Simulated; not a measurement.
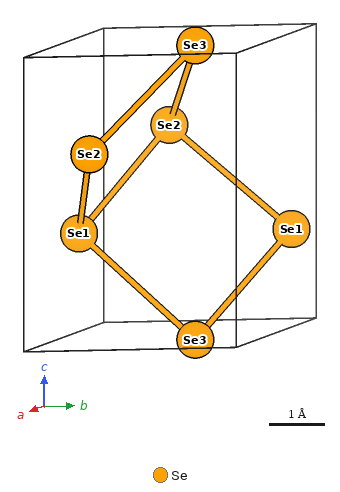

*The structure (ball-and-stick view of the cell of the calculation, seen slightly off an axis; atoms are numbered from 1 in the order of the input).*

Near neighbours in the crystal (not all of them lie inside the picture): Se has 6 Se at 2.79 to 2.98 Å.

**Run report: Se, single-point calculation**

- system: Se (P3₁21, 3 atoms in the cell)
- method: DFT PBE+D3(BJ), scalar-relativistic, plane waves, PAW, no spin polarisation

The structure derives from an entry of the Crystallography Open Database. Figures and captions count atoms from 1; the log counts them from 0 in places.

## The input
```yaml
crystal:
  lattice:
    - [3.9409371099, 0.0, 0.0]
    - [-1.9704685549, 3.4129516519, 0.0]
    - [0.0, 0.0, 5.4641093028]
  atoms:
    - { symbol: Se, position: [0.3087981154, 0.0, 0.3333333333] }
    - { symbol: Se, position: [0.0, 0.3087981154, 0.6666666667] }
    - { symbol: Se, position: [0.6912018846, 0.6912018846, 0.0] }
basis:
  ecutwfc: 420
kpoints:
  mp_grid: { grid: [9, 9, 8] }
hamiltonian:
  xc: pbe
  dispersion: d3bj
scf:
  occupations: { method: gaussian, width: 0.05 }
output:
  forces: true
  stress: true
  eigenvalues: true
  write_density: true
  write_potential: true
  elf: true
  volumetric_format: npy
```

Hardware: 1 thread of AMD EPYC (Zen 5), 16 GiB of memory available, shared host.

Run as:
```bash
dft run input.yaml --threads 1 --pin off --max-ram 2048MiB --backend cpu --events-out ev --progress --plain --runs-dir out
```

## The program's output
```
Engine: dft, x86_64-unknown-linux-gnu
Pseudopotentials: kind: paw
Pseudopotential: Se, paw, valence charge 16, recommended cutoff 420 eV (normal), Se.paw
Functional definition: PBE
  parameter kappa = 0.804
  parameter beta = 0.06672455060314922
  exchange = pbe_x(kappa = kappa, mu = beta*pi^2/3)
  correlation = pbe_c(beta = beta)
Crystal: 3 atoms, lattice volume = 73.494 Å³
Basis set: ecut = 420 eV, 1447 PW (Γ), exchange–correlation on 54×54×80 points (8 copies of the dense FFT grid, shifted against one another)
Bands: 29, of which v1, the nominal top of the filled ones, is band 24 counted from 1 (23 counted from 0)
Symmetry: 6 space group operations
Space group: P3121 (ITA 152), of the structure as read, at distance tolerance 4.2e-5 Å
k-points: 81 of 648 (time reversal used)
Non-local potential: Se, projectors of the file, l = 0: 2, l = 1: 2, l = 2: 3, l = 3: 1
PAW form: soft (Blöchl's): semilocal exchange-correlation on the pseudo side does not see the compensation charge
PAW one-centre angular grid: Se, 590 points (default); XC on 64 Gauss nodes
Initial density: superposition of atomic densities (neutral atoms: chi_scale 0, normalization atom), corrected by the library's trained network
Initial wavefunctions: pseudopotential atomic-orbital guess
Functional: x = pbe(κ = 0.804, μ = 0.2195149727645171), c = pbe(β = 0.06672455060314922)
SCF iter   1: F=—  HF=-16407.733192 eV  |F-HF|=—  |Δ(HF+E_count)|=         —  Δρ=2.29e-3  dr2=2.36e-3  ethr=1.77e-3  ⟨swp⟩=6.0  Hψ=9463  notcnv=0
preconditioner: auto → Kerker (q_TF=auto, 2.541 Å⁻¹)  [metal: Δε(μ)=0.029 eV  Ē_g=9.795 eV  σ=0.050 eV  W_gap=0.31  n_scr=22 (ndim 8)  ℏωp=18.4 eV  f_vac=0.029  D(μ)=0.29/eV (n_scr^D=0)]
SCF iter   2: F=—  HF=-16407.732808 eV  |F-HF|=—  |Δ(HF+E_count)|=   3.84e-4  Δρ=1.36e-3  dr2=8.76e-4  ethr=4.91e-6  ⟨swp⟩=1.8  Hψ=3240  notcnv=0
SCF iter   3: F=—  HF=-16407.733041 eV  |F-HF|=—  |Δ(HF+E_count)|=   2.32e-4  Δρ=1.99e-4  dr2=4.32e-5  ethr=1.82e-6  ⟨swp⟩=2.0  Hψ=2788  notcnv=0
SCF iter   4: F=—  HF=-16407.733045 eV  |F-HF|=—  |Δ(HF+E_count)|=   4.56e-6  Δρ=9.61e-5  dr2=9.75e-6  ethr=9.00e-8  ⟨swp⟩=2.0  Hψ=4225  notcnv=0
SCF iter   5: F=—  HF=-16407.733049 eV  |F-HF|=—  |Δ(HF+E_count)|=   3.49e-6  Δρ=3.55e-5  dr2=1.26e-6  ethr=2.03e-8  ⟨swp⟩=2.0  Hψ=3836  notcnv=0
SCF iter   6: F=—  HF=-16407.733051 eV  |F-HF|=—  |Δ(HF+E_count)|=   1.80e-6  Δρ=1.16e-5  dr2=1.18e-7  ethr=2.62e-9  ⟨swp⟩=2.0  Hψ=3011  notcnv=0
SCF iter   7: F=-16407.733051 eV  HF=-16407.733051 eV  |F-HF|=1.04e-8  |Δ(HF+E_count)|=   2.28e-7  Δρ=3.07e-6  dr2=8.04e-9  ethr=2.08e-10  ⟨swp⟩=10.4  Hψ=15380  notcnv=0
SCF 1 converged in 7 iterations: F = -16407.733051 eV  dr2 = 8.04e-9
  greatest PAW one-centre occupation: 1.000 electrons in one spin orbital (limit 2), on the Se atom at site 1 (counted from 0), in its partial waves of l = 2
SCF converged after 7 iterations
Free energy (F): -16407.733051 eV
Harris-Foulkes:  -16407.733051 eV  (|F-HF|=1.04e-8)
Internal energy: -16407.732690 eV  (E = F + TS)
E sigma→0 (E₀):  -16407.732871 eV
Entropy (-TS):   -0.000361 eV (-0.120 meV/atom)
Fermi energy:    8.429157 eV
--- Per-component energies (eV) ---
  E_band       = -1159.995256
  E_kinetic    = 346.020702
  E_local      = -6961.166560  (includes V_loc(G=0)·N_el)
  E_nonlocal   = -1782.068737
  E_hartree    = 3438.107054
  E_xc         = -308.605106
  E_vxc        = -289.185796  (∫ρ·V_xc dr)
  E_paw        = -5737.035216  (= ΣΔE_a)
  E_vpaw       = 650.195940  (= ΣTr[D̂ρ^β])
  E_aug_tail   = -0.001746  (compensation charges beyond the density's cutoff)
  E_ewald      = -5401.912604
  E_disp       = -1.070479  (pairwise vdW)
  E_smearing   = -0.000361  (= −TS)
  E_closure    = 0.000000  (closes the sum)
  Σ components = -16407.733051   (vs F -16407.733051, Δ=0.00e0)
--- Forces (eV/Å), atoms counted from 1 ---
  atom   1  Se    -0.63615249     0.00000000     0.00000000
  atom   2  Se     0.31807624    -0.55092421     0.00000000
  atom   3  Se     0.31807624     0.55092421     0.00000000
  max |Σ_I F_I| component: 0.00e0 eV/Å
--- Stress (GPa, compression-positive) ---
       -6.019807       0.000000       0.000000
        0.000000      -6.019807      -0.000000
       -0.000000      -0.000000      -9.193528
  P = ⅓ Tr σ = -7.0777 GPa (-70.777 kbar)
--- Band table (eV; the first three rows and the last of 81) ---
  k-point 0: bands = ["-40.0110", "-40.0110", "-40.0071", "-40.0071", "-40.0061", "-39.9928", "-39.9309", "-39.9309", "-39.9302", "-39.9089", "-39.9067", "-39.9067", "-39.8880", "-39.8880", "-39.8849", "-6.9226", "-3.5769", "-3.5769", "5.8674", "5.8674", "5.8850", "6.4782", "6.4782", "6.8910", "9.5349", "9.5349", "10.1744", "15.1508", "15.1508"]
  k-point 1: bands = ["-40.0123", "-40.0097", "-40.0081", "-40.0062", "-40.0056", "-39.9932", "-39.9310", "-39.9309", "-39.9302", "-39.9088", "-39.9070", "-39.9065", "-39.8888", "-39.8872", "-39.8849", "-6.8636", "-4.2656", "-2.8953", "5.4344", "5.8760", "6.0652", "6.5887", "6.6874", "6.9694", "9.3803", "9.4050", "9.9829", "14.5590", "15.8608"]
  k-point 2: bands = ["-40.0133", "-40.0087", "-40.0087", "-40.0064", "-40.0036", "-39.9944", "-39.9310", "-39.9308", "-39.9303", "-39.9086", "-39.9073", "-39.9064", "-39.8895", "-39.8864", "-39.8849", "-6.6875", "-4.9168", "-2.2885", "5.0111", "5.8604", "5.9947", "6.9940", "7.0435", "7.1886", "9.0090", "9.0592", "9.5073", "14.1239", "15.7040"]
  k-point 80: bands = ["-40.0138", "-40.0077", "-40.0075", "-40.0075", "-39.9984", "-39.9984", "-39.9315", "-39.9315", "-39.9288", "-39.9087", "-39.9068", "-39.9068", "-39.8902", "-39.8902", "-39.8813", "-4.5930", "-4.5930", "-4.0419", "2.9367", "2.9367", "2.9878", "8.1082", "8.4429", "8.4429", "8.4535", "9.0049", "9.0049", "16.4719", "16.6559"]
```

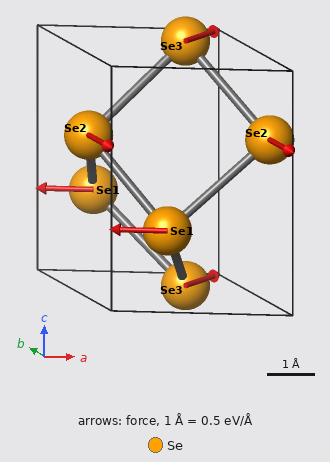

*Forces on the atoms as red arrows (ball-and-stick view of the cell of the calculation, seen slightly off an axis; atoms are numbered from 1 in the order of the input).*

The largest act on all 3 Se atoms (0.64 eV/Å). The geometry is not a stationary point of this energy.

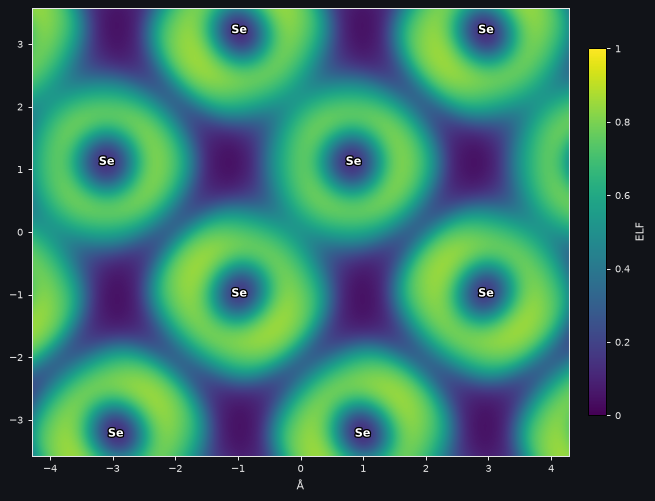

*ELF on the (011̄) plane of the conventional cell.*

Atoms in the plane: Se. Se–Se (2.79 Å): the ELF peaks at about 0.75 between the atoms. Se–Se (2.98 Å): the ELF peaks at about 0.85 between the atoms. In a PAW calculation such maps are meaningful between the atoms, not at the nuclei.

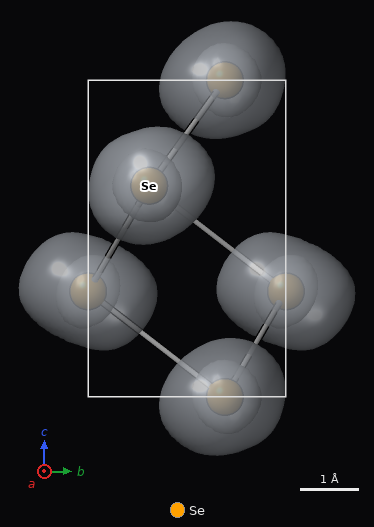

*Isosurface of the electron localisation function at 0.7 (grey), seen along the a axis. Core shells and regions of very low density are left out. Sticks mark near contacts. The outline is the cell set on symmetry axes.*

Values along some short contacts: Se–Se (2.79 Å): the ELF peaks at about 0.75 between the atoms. Se–Se (2.98 Å): the ELF peaks at about 0.85 between the atoms.

## Key numbers

| quantity | value |
| --- | --- |
| outcome | converged |
| space group (tolerance 0.01 Å) | P3₁21 (152) |
| electrons treated | 48 |
| free energy | −16407.7331 eV |
| Fermi energy | 8.429 eV |
| gap on the k-point mesh | none (metallic) |
| pressure | −7.08 GPa |
| largest force (length of the vector) | 0.636 eV/Å |
| wall time | 4.4 s |
| peak memory | 0.46 GiB |

The cell is under a tension of 7.1 GPa at this level, so it is not at its volume of zero pressure.
